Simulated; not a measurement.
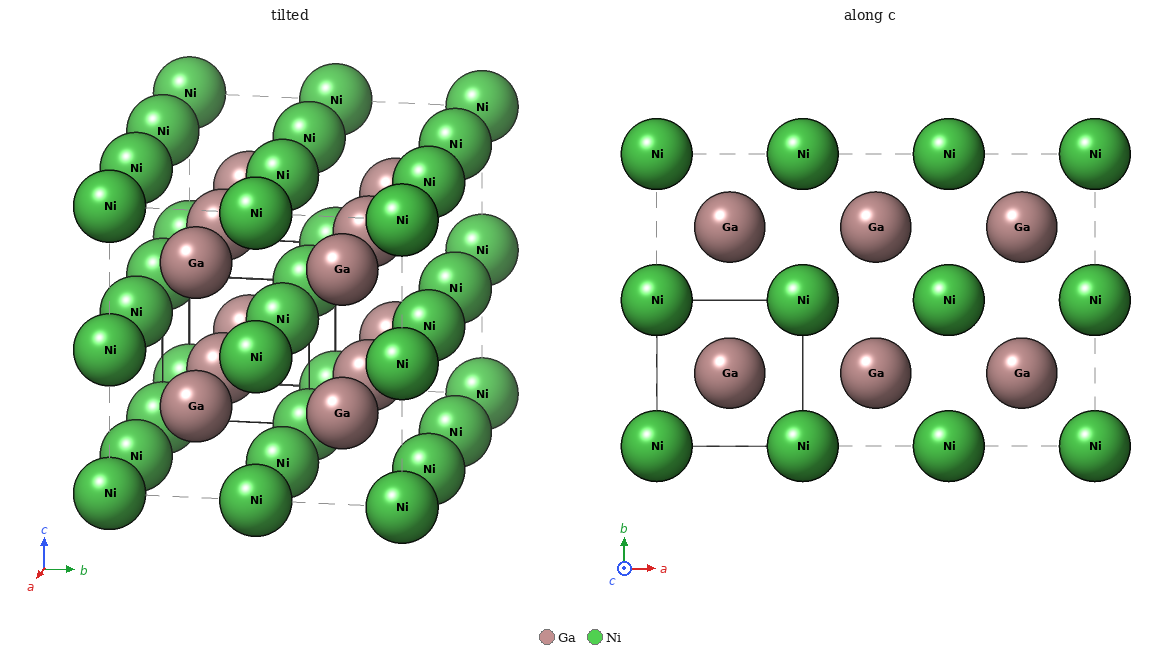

The crystal in a spheres-only representation, seen slightly off an axis and along the c axis. A 3×2×2 array of cells is drawn; the conventional unit cell has the solid edges.

Characterise what is shown.

- It has the composition GaNi.
- Symmetry: Pm-3m (No. 221), primitive cubic lattice.
- Prototype: caesium chloride (CsCl, B2) type.
- In the cell are 1 Ga, 1 Ni, which makes 1 formula unit.
- Each Ga is bonded to eight Ni in a cubic arrangement. About every Ni there are eight Ga in a cubic arrangement.

The cell started as a structure listed in the Materials Project, with elements exchanged, so it need not be a known form of the compound. The geometry is the end of a relaxation with DFT PBE, scalar-relativistic, plane waves, PAW.

The PBE cell relaxation behind this (6 atoms in its input) took 68 s on one thread of Intel Xeon 6975P-C (Granite Rapids), with a peak memory of 0.69 GiB. The host was shared, so the time is rough. The program was a development build.
